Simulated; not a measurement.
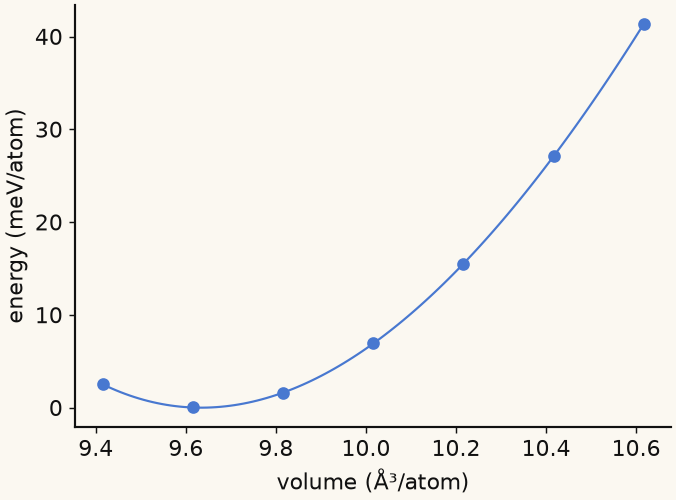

Plotted: energy against volume for MgO, space group P-6m2 (No. 187).

Structure:
```yaml
crystal:
  lattice:
    - [2.93802, 0.00000, 0.00000]
    - [-1.46901, 2.54440, 0.00000]
    - [0.00000, 0.00000, 2.67968]
  atoms:
    - { symbol: Mg, position: [0.00000, 0.00000, 0.00000] }
    - { symbol: O, position: [0.33333, 0.66667, 0.50000] }
```

How it was computed, with an electronic-structure code: plane-wave DFT, no spin polarisation; energies at scaled volumes of the given cell, shape and fractions fixed, counted from the fit's minimum, third-order Birch-Murnaghan fit. Level: PBE0.

- k mesh: 6×6×6
- occupations: Fermi–Dirac
- smearing width: 0.05 eV
- potentials: built-in PAW
- wave cutoff: 420 eV
- density cutoff: 1680 eV

What equilibrium volume and bulk modulus follow from the curve?

A third-order Birch–Murnaghan fit gives V0 = 9.63 Å³/atom, B0 = 156 GPa and B′ = 4.2.

Limits of the calculation: the atomic fractions, and in a volume scan the shape, are frozen while scaling, which makes layered, chain and framework solids too stiff.

Time and hardware: the PBE0 equation of state behind this (2 atoms in its input) needed 52 s (wall time) on 2 threads of Arm Neoverse V1. The host was shared, so the time is rough. The program was a development build.
